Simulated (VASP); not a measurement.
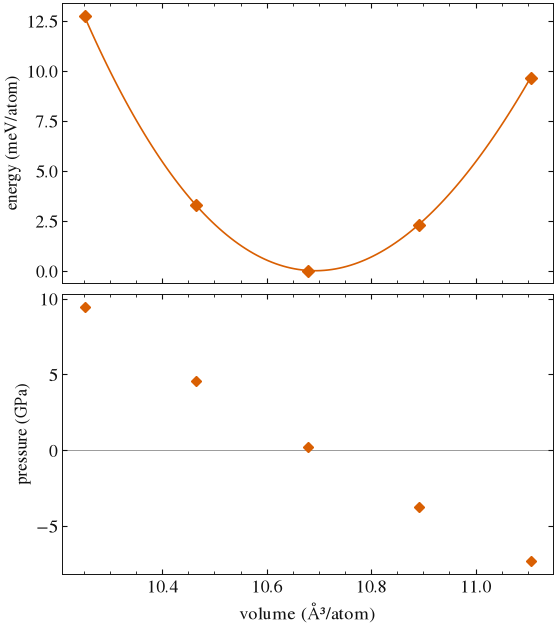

Plotted: energy and pressure against volume for AlGaN₂, space group P3m1 (No. 156).

Cell as given: a = 3.122 Å, b = 3.122 Å, c = 5.059 Å, α = 90.00°, β = 90.00°, γ = 120.00°; 4 atoms.

Method: plane-wave DFT, no spin polarisation; energies at scaled volumes of the given cell, shape and fractions fixed, counted from the fit's minimum, third-order Birch-Murnaghan fit (VASP 6.6.1). Level: LDA.

- k mesh: 8×8×4
- occupations: Gaussian
- smearing width: 0.02 eV
- potentials: VASP PAW LDA potentials, recommended
- wave cutoff: 520 eV

Give the values behind the plot as a table.

| volume (Å³/atom) | energy (meV/atom) | pressure (GPa) |
| --- | --- | --- |
| 10.25 | 12.73 | 9.46 |
| 10.46 | 3.29 | 4.59 |
| 10.68 | 0.01 | 0.20 |
| 10.89 | 2.31 | −3.76 |
| 11.11 | 9.63 | −7.34 |

Note: the atomic fractions, and in a volume scan the shape, are frozen while scaling, which makes layered, chain and framework solids too stiff.

Cost: 5 timed runs behind this (LDA equation of state; inputs of 4 atoms) needed 9.8 to 50 s of wall time each (median 10 s), on 2 MPI ranks of Intel Xeon Platinum 8259CL (Skylake/Cascade Lake). Launch command: `mpirun -np 2 vasp_std > vasp.out`. The hosts were shared, so the times are rough.
